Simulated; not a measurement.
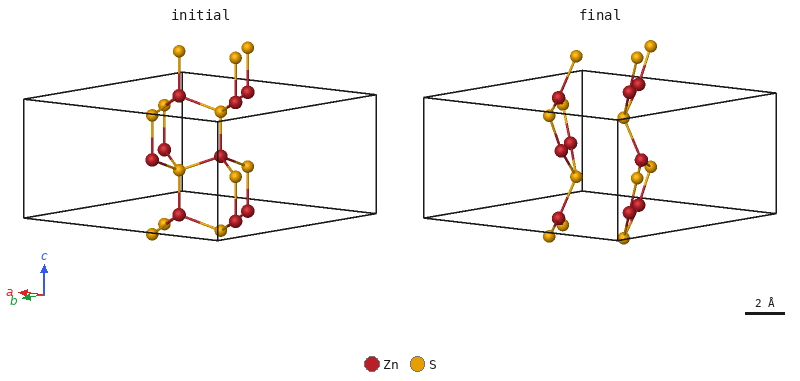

The structure of a wire of composition ZnS before (left) and after (right) a relaxation, at one scale.

The picture is a ball-and-stick view of the cell of the calculation, with the vacuum cut short, seen from a free direction.

Case: wire along [0 0 1], 12 atoms a period.

Method: DFT PBE, scalar-relativistic, plane waves, PAW. (plane-wave cutoff 420 eV; k-point mesh 1 × 1 × 5; occupations gaussian; smearing width 0.05 eV; collinear spin; cell relaxed at fixed a, b, alpha, beta, gamma; force threshold 0.02 eV/Å; at most 45 steps)

**Summarise the run.**

After 12 accepted moves (13 points after the start) the energy has fallen by 4.339 eV per cell of the calculation. The largest force component goes from 1.8 to 0.0087 eV/Å. At 1 point the geometry stayed and the basis and grid were re-selected for the new cell (energy shift of 1.2 meV per cell of the calculation at most each time). The largest moves relative to the centre of the atoms, 1.12 Å, are those of Zn atoms. By element the largest moves are Zn 1.12 Å, S 0.42 Å. Along the periodic axis the drawn cell goes c 6.305 → 6.395 Å (+1.4 %). Among the contacts that change: S–Zn 2.357 → 3.600 Å, S–Zn 2.362 → 2.129 Å, S–Zn 2.357 → 2.203 Å, S–Zn 2.357 → 2.245 Å. Near contacts open, among them: S–Zn (2.36 → 3.60 Å). Bond angles that change, for instance: S–Zn–S 109.6° → 157.8°, S–Zn–S 109.3° → 145.1°, Zn–S–Zn 109.3° → 82.0°. The program noted that the starting moments weren't kept.

Cost: the PBE cell relaxation behind this (12 atoms in its input) took 2.3 min of wall time on 4 threads of AMD EPYC 9R45 (Zen 5), with a peak memory of 2.4 GiB. Launch command: `dft run input.yaml --threads 4 --pin off --max-ram 11264MiB --backend cpu --events-out ev --progress --plain --runs-dir out`. The host was shared, and the program was a development build.
